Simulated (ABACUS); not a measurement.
GaN: single-point calculation at one volume of an equation of state (part 1 of 2)

System: GaN (F-43m, 2 atoms in the cell).
Method: Kohn-Sham DFT of a periodic cell, PBE, PseudoDojo NC SR 0.4.1 PBE standard, no spin polarisation (ABACUS 3.10.1).

The structure derives from a Materials Project entry. It belongs to a series of runs on one base structure; here: volume scaled by 0.96.

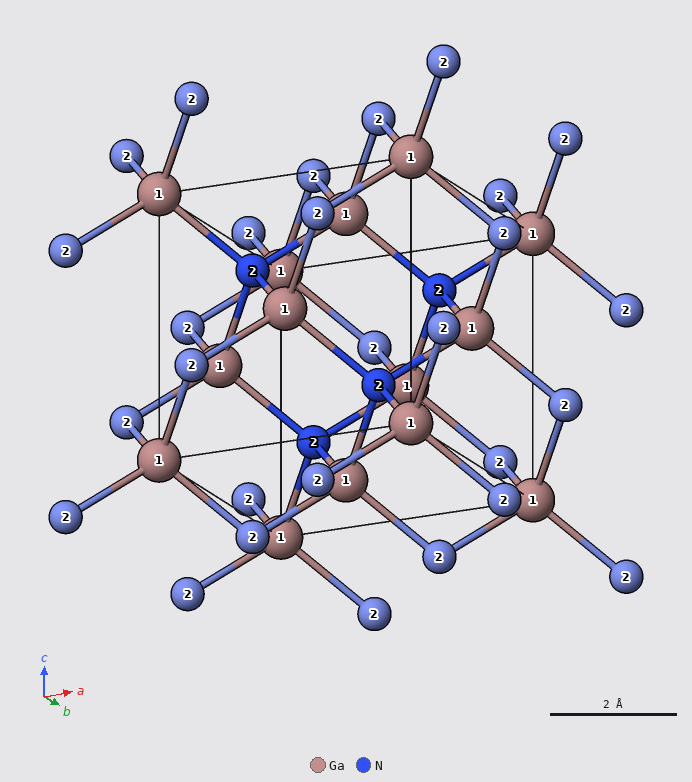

The structure as given in the input (ball-and-stick view of the cell 4 times as large as that of the calculation, set on its symmetry axes, seen at an oblique angle; neighbours outside the cell are drawn fainter; atoms are numbered from 1 in the order of the input). Near neighbours in the crystal (not all of them lie inside the picture): Ga has 4 N at 1.93 Å; N has 4 Ga at 1.93 Å.

Key numbers

- outcome: converged
- space group (tolerance 0.01 Å): F-43m (216)
- electrons treated: 18
- free energy: −2364.0700 eV
- Fermi energy: 12.259 eV
- gap on the k-point mesh: 2.03 eV
- pressure: 13.89 GPa
- largest force (length of the vector): under 0.001 eV/Å
- hardware: 4 threads of Intel Xeon (Sapphire Rapids), 16 GiB of memory available, shared host

Notes

The cell is under a pressure of 13.9 GPa at this level, so it is not at its volume of zero pressure.

Input file
```
INPUT_PARAMETERS
suffix              GaN
calculation         scf
basis_type          pw
pseudo_dir          ./
symmetry            1
dft_functional      pbe
ecutwfc             84
pseudo_rcut         10
nspin               1
nbands              13
ks_solver           dav
smearing_method     fd
smearing_sigma      0.00367493
scf_thr             1e-08
scf_nmax            100
mixing_type         broyden
mixing_beta         0.7
cal_force           1
cal_stress          1
kpar                4
```

File STRU
```
ATOMIC_SPECIES
Ga 69.7230 Ga.upf
N 14.0070 N.upf

LATTICE_CONSTANT
1.8897261246

LATTICE_VECTORS
0.0000000000 2.2230441631 2.2230441631
2.2230441631 0.0000000000 2.2230441631
2.2230441631 2.2230441631 0.0000000000

ATOMIC_POSITIONS
Direct

Ga
0.0
1
0.0000000000 0.0000000000 0.0000000000 1 1 1

N
0.0
1
0.2500000000 0.2500000000 0.2500000000 1 1 1
```

File KPT
```
K_POINTS
0
Gamma
10 10 10 0 0 0
```

Launch command:
```bash
OMP_NUM_THREADS=1 mpirun -np 4 abacus > log
```

Log
```
ABACUS v3.10.1

               Atomic-orbital Based Ab-initio Computation at UStc

 ------------------------------------------------------------------------------------

 READING GENERAL INFORMATION
                           global_out_dir = OUT.GaN/
                           global_in_card = INPUT
                               pseudo_dir = ./
                              orbital_dir =
                                    DSIZE = 4
                                    GSIZE = 1

 READING UNITCELL INFORMATION
                                    ntype = 2
                  lattice constant (Bohr) = 1.88973
              lattice constant (Angstrom) = 1

 READING ATOM TYPE 1
                               atom label = Ga
                      L=0, number of zeta = 1
                      L=1, number of zeta = 1
                      L=2, number of zeta = 1
             number of atom for this type = 1

 READING ATOM TYPE 2
                               atom label = N
                      L=0, number of zeta = 1
                      L=1, number of zeta = 1
                      L=2, number of zeta = 1
             number of atom for this type = 1

                        TOTAL ATOM NUMBER = 2
DIRECT COORDINATES
    atom                   x                   y                   z     mag                  vx                  vy                  vz
taud_Ga1            0.0000000000        0.0000000000        0.0000000000  0.0000        0.0000000000        0.0000000000        0.0000000000
taud_N1            0.2500000000        0.2500000000        0.2500000000  0.0000        0.0000000000        0.0000000000        0.0000000000

                          Volume (Bohr^3) = 148.276
                             Volume (A^3) = 21.9722

 Lattice vectors: (Cartesian coordinate: in unit of a_0)
                   +0            +2.22304            +2.22304
             +2.22304                  +0            +2.22304
             +2.22304            +2.22304                  +0
 Reciprocal vectors: (Cartesian coordinate: in unit of 2 pi/a_0)
            -0.224917           +0.224917           +0.224917
            +0.224917           -0.224917           +0.224917
            +0.224917           +0.224917           -0.224917
 The esolver type has been set to : ksdft_pw

                PAO radial cut off (Bohr) = 10

 Read in pseudopotential file is Ga.upf
                     pseudopotential type = NC
          exchange-correlation functional = PBE
                 nonlocal core correction = 1
                        valence electrons = 13
                                     lmax = 2
                           number of zeta = 3
                     number of projectors = 6
                           L of projector = 0
                           L of projector = 0
                           L of projector = 1
                           L of projector = 1
                           L of projector = 2
                           L of projector = 2
                PAO radial cut off (Bohr) = 10

 Read in pseudopotential file is N.upf
                     pseudopotential type = NC
          exchange-correlation functional = PBE
                 nonlocal core correction = 1
                        valence electrons = 5
                                     lmax = 1
                           number of zeta = 2
                     number of projectors = 4
                           L of projector = 0
                           L of projector = 0
                           L of projector = 1
                           L of projector = 1
     initial pseudo atomic orbital number = 13

 SETUP THE ELECTRONS NUMBER
            electron number of element Ga = 13
      total electron number of element Ga = 13
             electron number of element N = 5
       total electron number of element N = 5
            AUTOSET number of electrons:  = 18
                           occupied bands = 9
                                   NBANDS = 13
                                   NLOCAL = 18

%%%%%%%%%%%%%%%%%%%%%%%%%%%%%%%%%%%%%%%%%%%%%%%%%%%%%%%%%%%%%%%%%%%%%%%%%%%%%%%%%%%%%%%%%%%%%%%%%%%%%%%%%%
 Warning: the number of valence electrons in pseudopotential > 3 for Ga: [Ar] 3d10 4s2 4p1
 Pseudopotentials with additional electrons can yield (more) accurate outcomes, but may be less efficient.
 If you're confident that your chosen pseudopotential is appropriate, you can safely ignore this warning.
%%%%%%%%%%%%%%%%%%%%%%%%%%%%%%%%%%%%%%%%%%%%%%%%%%%%%%%%%%%%%%%%%%%%%%%%%%%%%%%%%%%%%%%%%%%%%%%%%%%%%%%%%%

 SETUP THE PLANE WAVE BASIS
 energy cutoff for charge/potential (unit:Ry) = 336
            fft grid for charge/potential = [ 36, 36, 36 ]
                        fft grid division = [ 1, 1, 1 ]
        big fft grid for charge/potential = [ 36, 36, 36 ]
                                     nbxx = 46656
                                     nrxx = 46656

 SETUP PLANE WAVES FOR CHARGE/POTENTIAL
                    number of plane waves = 15473
                         number of sticks = 823

 PARALLEL PW FOR CHARGE/POTENTIAL
     PROC   COLUMNS(POT)             PW
        1            823          15473
 --------------- sum -------------------
        1            823          15473
                            number of |g| = 203
                                  max |g| = 30.3525
                                  min |g| = 0

----------- Double Check Mixing Parameters Begin ------------
mixing_type: broyden
mixing_beta: 0.7
mixing_gg0: 1
mixing_gg0_min: 0.1
mixing_ndim: 8
----------- Double Check Mixing Parameters End ------------

 LATTICE VECTORS: (CARTESIAN COORDINATE: IN UNIT OF A0)
                   +0            +2.22304            +2.22304
             +2.22304                  +0            +2.22304
             +2.22304            +2.22304                  +0
                       right hand lattice = 1
                                   NORM_A = 3.14386
                                   NORM_B = 3.14386
                                   NORM_C = 3.14386
                           ALPHA (DEGREE) = 60
                           BETA  (DEGREE) = 60
                           GAMMA (DEGREE) = 60

 The lattice vectors have been changed (STRU_SIMPLE.cif)

(for optimal symmetric configuration:)
                             BRAVAIS TYPE = 3
                     BRAVAIS LATTICE NAME = 03. Cubic F (face-centered)
                                    ibrav = 3
                                    IBRAV = 3
                                  BRAVAIS = FACE CENTERED CUBIC
                       LATTICE CONSTANT A = 4.44609
Original cell was already a primitive cell.
                        ROTATION MATRICES = 48
              PURE POINT GROUP OPERATIONS = 24
                   SPACE GROUP OPERATIONS = 24
                                       C2 = 3
                                       C3 = 8
                                       C4 = 0
                                       C6 = 0
                                       S1 = 6
                                       S3 = 0
                                       S4 = 6
                                       S6 = 0
                              POINT GROUP = T_d
                                       C2 = 3
                                       C3 = 8
                                       C4 = 0
                                       C6 = 0
                                       S1 = 6
                                       S3 = 0
                                       S4 = 6
                                       S6 = 0
               POINT GROUP IN SPACE GROUP = T_d

 SETUP K-POINTS
                                    nspin = 1
                   Input type of k points = Monkhorst-Pack(Gamma)
                                   nkstot = 1000
                       right hand lattice = 1
(for reciprocal lattice: )
                             BRAVAIS TYPE = 2
                     BRAVAIS LATTICE NAME = 02. Cubic I (body-centered)
                                    ibrav = 2
                       right hand lattice = 1
(for k-lattice: )
                             BRAVAIS TYPE = 2
                     BRAVAIS LATTICE NAME = 02. Cubic I (body-centered)
                                    ibrav = 2
                       right hand lattice = 1
                        ROTATION MATRICES = 48
                               nkstot_ibz = 47
K-POINTS REDUCTION ACCORDING TO SYMMETRY
     IBZ    DIRECT_X    DIRECT_Y    DIRECT_Z  WEIGHT  ibz2bz
       1  0.00000000  0.00000000  0.00000000  0.0010       0
       2  0.10000000  0.10000000  0.10000000  0.0080       1
       3  0.20000000  0.20000000  0.20000000  0.0080       2
       4  0.30000000  0.30000000  0.30000000  0.0080       3
       5  0.40000000  0.40000000  0.40000000  0.0080       4
       6  0.50000000  0.50000000  0.50000000  0.0040       5
       7  0.10000000  0.10000000  0.00000000  0.0060      11
       8  0.20000000  0.20000000  0.10000000  0.0240      12
       9  0.30000000  0.30000000  0.20000000  0.0240      13
      10  0.40000000  0.40000000  0.30000000  0.0240      14
      11  0.50000000  0.50000000  0.40000000  0.0240      15
      12  0.50000000  0.40000000  0.40000000  0.0240      16
      13  0.40000000  0.30000000  0.30000000  0.0240      17
      14  0.30000000  0.20000000  0.20000000  0.0240      18
      15  0.10000000  0.10000000  0.20000000  0.0120      19
      16  0.20000000  0.20000000  0.00000000  0.0060      22
      17  0.30000000  0.30000000  0.10000000  0.0240      23
      18  0.40000000  0.40000000  0.20000000  0.0240      24
      19  0.50000000  0.50000000  0.30000000  0.0240      25
      20 -0.40000000  0.40000000  0.40000000  0.0240      26
      21  0.50000000  0.30000000  0.30000000  0.0240      27
      22  0.40000000  0.20000000  0.20000000  0.0120      28
      23  0.30000000  0.30000000  0.00000000  0.0060      33
      24  0.40000000  0.40000000  0.10000000  0.0240      34
      25  0.50000000  0.50000000  0.20000000  0.0240      35
      26 -0.30000000  0.40000000  0.40000000  0.0240      36
      27 -0.40000000  0.30000000  0.30000000  0.0120      37
      28  0.40000000  0.40000000  0.00000000  0.0060      44
      29  0.50000000  0.50000000  0.10000000  0.0240      45
      30 -0.20000000  0.40000000  0.40000000  0.0120      46
[... 17 further k points ...]

                               nkstot now = 47
[... K-POINTS DIRECT COORDINATES: 47 rows ...]

           k-point number in this process = 12
       minimum distributed K point number = 11
[... stars of the k points ...]

[... K-POINTS CARTESIAN COORDINATES: 12 rows ...]

[... K-POINTS DIRECT COORDINATES: 12 rows ...]

 SETUP PLANE WAVES FOR WAVE FUNCTIONS
     energy cutoff for wavefunc (unit:Ry) = 84
              fft grid for wave functions = [ 36, 36, 36 ]
                    number of plane waves = 2421
                         number of sticks = 241

 PARALLEL PW FOR WAVE FUNCTIONS
     PROC   COLUMNS(POT)             PW
        1            241           2421
 --------------- sum -------------------
        1            241           2421

 SETUP NONLOCAL PSEUDOPOTENTIALS IN PLANE WAVE BASIS
 Ga non-local projectors:
 projector 1 L=0
 projector 2 L=0
 projector 3 L=1
 projector 4 L=1
 projector 5 L=2
 projector 6 L=2
 N non-local projectors:
 projector 1 L=0
 projector 2 L=0
 projector 3 L=1
 projector 4 L=1
      TOTAL NUMBER OF NONLOCAL PROJECTORS = 26

 Init Non-Local PseudoPotential table :
 Init Non-Local-Pseudopotential done.

                                     npwx = 1939

 Make real space PAO into reciprocal space.
       max mesh points in Pseudopotential = 1001
     dq(describe PAO in reciprocal space) = 0.01
                                    max q = 1104
```
